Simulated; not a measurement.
```xyz
2
Lattice="2.8373 0.0000 0.0000 0.0000 2.8373 0.0000 0.0000 0.0000 4.0591" Properties=species:S:1:pos:R:3 pbc="T T T"
Ti    0.0000    0.0000    0.0000
Al    1.4186    1.4186    2.0295
```

Space group P4/mmm.

The calculation used DFT PBE, scalar-relativistic, plane waves, PAW.

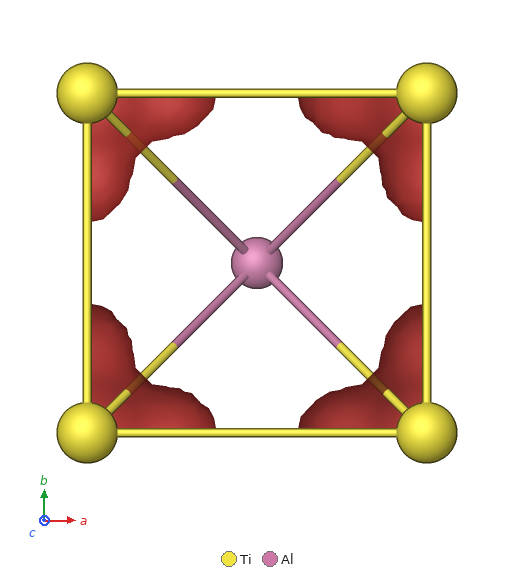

TiAl. Density of the Kohn–Sham states from −0.25 to +0.25 eV about the Fermi level (the states at the Fermi level), scaled to one electron a cell: red surface at 0.08 1/Å³, in the conventional cell seen along the c axis.

The plotted fields are those of the smooth pseudo-waves, so they aren't physical inside the PAW spheres.

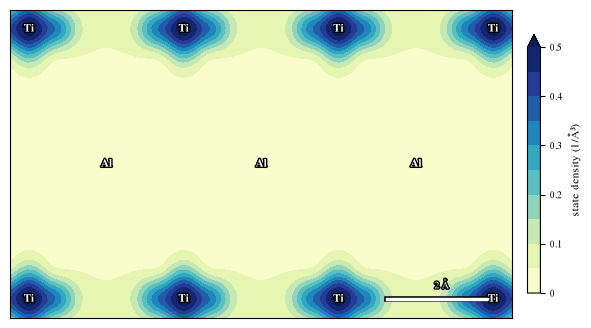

The same field as a map on the (011) plane of the conventional cell.

> Describe these states.

Projected on a minimal set of atomic orbitals (Löwdin), they are Ti 3d (85 %) and Al 3p (10 %). In space (atomic cells sized by Bader volumes) the density divides as Ti about 75 % and Al about 25 %.

The run took 3 s on 1 thread of Arm Neoverse V1, on a shared host, peak memory 0.33 GiB.
